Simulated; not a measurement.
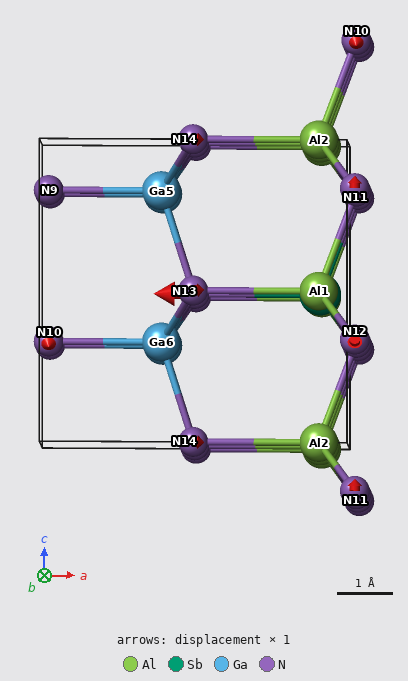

A relaxation of solid Al3Ga4SbN8 (set up in P3m1). The starting structure is drawn; red arrows show the displacements (the part carried along by the change of the cell is left out), at their true length.

Style: ball-and-stick. Shown: the cell of the calculation (origin shifted), from a free direction.

Case: 1 of 4 Al sites taken by Sb, cell and atoms relaxed.

The calculation used an electronic-structure code, DFT r2SCAN, scalar-relativistic, plane waves, PAW. (plane-wave cutoff 500 eV; k-point mesh 6 × 6 × 6; occupations gaussian; smearing width 0.01 eV; no spin polarisation; cell and atoms relaxed; force threshold 0.015 eV/Å; at most 60 steps)

**Atoms of which element are displaced furthest, and by how much?**

Nitrogen: up to 0.75 Å, against 0.16 Å for antimony.

**Describe the change and its energy.**

An N atom moves most relative to the cell: 0.75 Å along −a. Largest moves by element: N 0.75 Å, Sb 0.16 Å, Ga 0.07 Å, Al 0.04 Å. Cell: a 5.636 → 5.269 Å (−6.5 %), b = c 6.333 → 6.427 Å (+1.5 %). Volume −3.7 %. Near-neighbour distances that change, for instance: N–Sb 3.335 → 2.200 Å, N–Sb 2.301 → 3.069 Å, Al–N 2.301 → 1.913 Å, N–Sb 1.950 → 2.132 Å. New near contacts form, among them: N–Sb (3.33 → 2.20 Å). Near contacts open, among them: N–Sb (2.30 → 3.07 Å). Among the angles between lasting bonds that change: N–Ga–N 107.9° → 87.8°, Sb–N–Ga 110.4° → 98.2°, N–Al–N 108.6° → 97.9°. The space group stays P3m1 (No. 156). Over 8 accepted moves (9 points after the start) the energy falls by 246 meV per atom. Largest force component: 3.9 eV/Å at the start, 0.0052 eV/Å at the end. The pressure goes from 0.57 to 0.00 GPa. At 1 point the geometry stayed and the basis and grid were re-selected for the new cell (energy shift of 0.1 meV per atom at most each time). The run took 3 min on 2 threads of Oxide Virtual Turin-like Processor (Zen 5), with other jobs on the host, peak memory 1.2 GiB.
